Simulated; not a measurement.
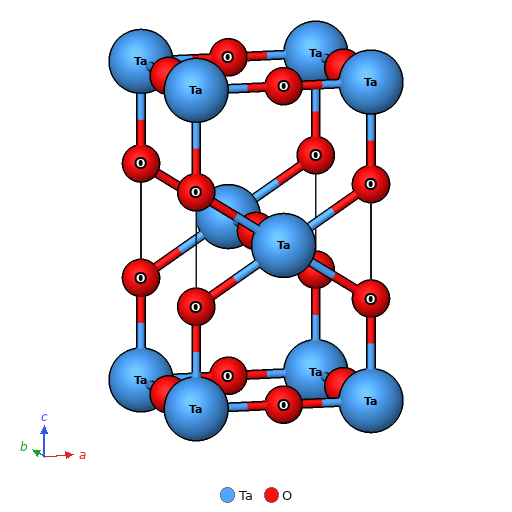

System: Ta₂O₅, space group Pmmm (No. 47). The picture shows the conventional cell.

The given structure:
```
Ta O
1.0
     3.69210    0.00000    0.00000
     0.00000    3.88430    0.00000
     0.00000    0.00000    6.52543
Ta O
2 5
Direct
  0.50000 0.00000 0.50000
  0.00000 0.00000 0.00000
  0.00000 0.00000 0.32034
  0.00000 0.00000 0.67966
  0.50000 0.50000 0.50000
  0.50000 0.00000 0.00000
  0.00000 0.50000 0.00000
```

How it was computed, with an electronic-structure code: third-order Birch-Murnaghan fit to density functional energies at scaled volumes of the given relaxed cell, shape and atoms relaxed at each volume; energies count from the fitted minimum; plane waves with PAW datasets, Γ-centred k mesh. Level: PBE, no spin polarisation.

wave cutoff 420 eV; k mesh 10×10×6; occupations Gaussian; smearing width 0.02 eV.

Predict the energy above the minimum, pressure and gap on the k mesh against volume. The volume takes the values 11.765, 12.166, 12.567, 12.968, 13.369, 13.770, 14.171, 14.706 Å³/atom.

A third-order Birch–Murnaghan fit gives V0 = 13.37 Å³/atom, B0 = 191 GPa and B′ = 4.7. The energy above the minimum is 147.0 meV/atom at volume 11.765 Å³/atom and 66.4 meV/atom at 14.706 Å³/atom; the lowest computed point is at volume 13.369 Å³/atom (0.0 meV/atom), and no other minimum shows. The pressure falls from 33.06 GPa at volume 11.765 Å³/atom to −14.49 GPa at 14.706 Å³/atom, and changes sign near 13.37 Å³/atom. The gap on the k mesh stays open and runs from 0.489 eV at volume 11.765 Å³/atom to 0.366 eV at 14.706 Å³/atom, with its least value, 0.322 eV, at 13.770 Å³/atom.

```
volume (Å³/atom)  energy above the minimum (meV/atom)  pressure (GPa)  gap on the k mesh (eV)
          11.765                                147.0           33.06                   0.489
          12.166                                 77.7           22.60                   0.437
          12.567                                 32.5           13.79                   0.393
          12.968                                  7.6            6.33                   0.358
          13.369                                  0.0            0.00                   0.334
          13.770                                  6.8           -5.33                   0.322
          14.171                                 25.7           -9.77                   0.327
          14.706                                 66.4          -14.49                   0.366
```

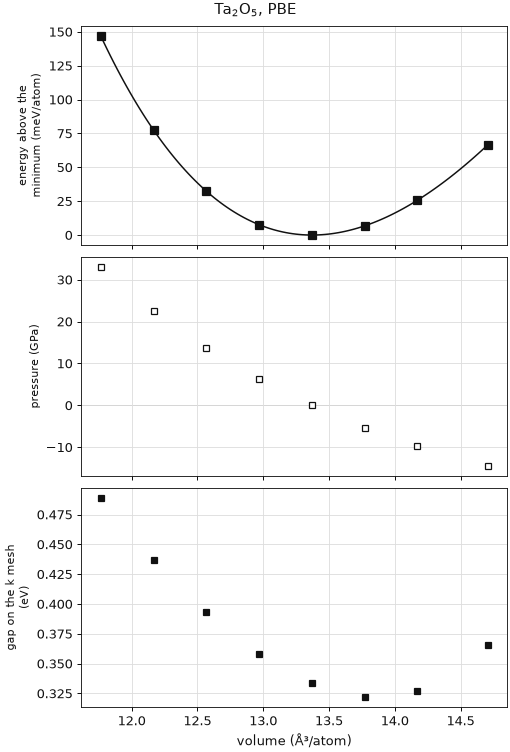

Limits of the calculation: a crossing between the sampled k points may be missed.

Wall-clock times with 7 atoms in the input, where recorded: PBE cell relaxation, 44 s; PBE fixed-volume relaxation (7 runs), 54 to 93 s each. They ran on 2 threads of Arm Neoverse V2. Launch command: `dft run input.yaml --threads 2 --pin off --max-ram 5120MiB --backend cpu --events-out ev --progress --plain --runs-dir out`. This isn't a like-for-like benchmark. The hosts were shared, and the program was a development build.
